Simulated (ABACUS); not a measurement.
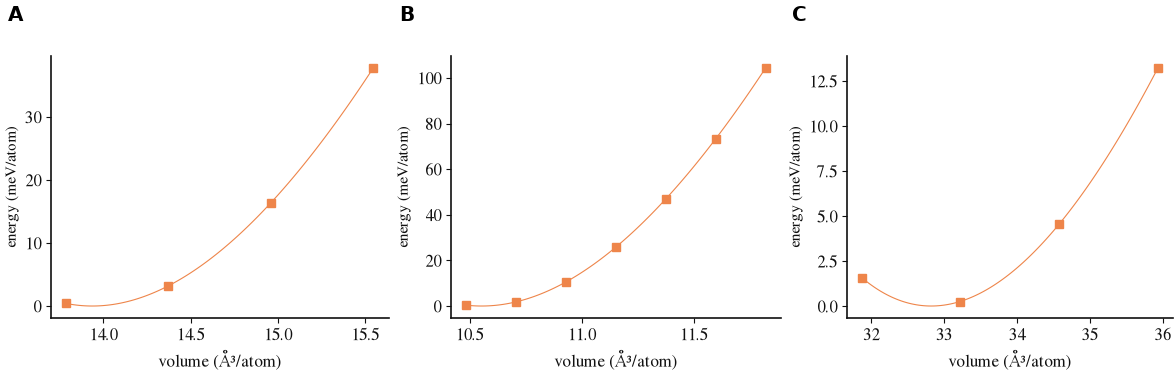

Each panel shows the energy against volume for one of these solids: CaF₂, Pmc2_1 (No. 26); HfO₂, Fm-3m (No. 225); NaI, Fm-3m (No. 225).

How it was computed, with ABACUS 3.10.1: DFT in plane waves or numerical atomic orbitals with pseudopotentials, no spin polarisation; energies at scaled volumes of the given cell, shape and fractions fixed, counted from the fit's minimum, third-order Birch-Murnaghan fit. Level: PBEsol.

**Match the panels to the solids.**

A is CaF₂ (energy from 0.41 meV/atom to 37.78 meV/atom, V0 13.94 Å³/atom, B0 79.6 GPa); B is HfO₂ (energy from 0 meV/atom to 104 meV/atom, V0 10.55 Å³/atom, B0 268 GPa); C is NaI (energy from 0.26 meV/atom to 13.23 meV/atom, V0 32.82 Å³/atom, B0 17.2 GPa).

For CaF₂, limits of the calculation: shape and atomic fractions are frozen while scaling, which makes layered, chain and framework solids too stiff.

Run times: 17 of the runs behind this (PBEsol equation of state; inputs of 2 to 6 atoms) took 6.3 to 90 s of wall time each (median 9.8 s), on 4 MPI ranks of Intel Xeon 6975P-C (Granite Rapids) or Intel Xeon Platinum 8259CL (Skylake/Cascade Lake). The hosts were shared, so the times are rough.
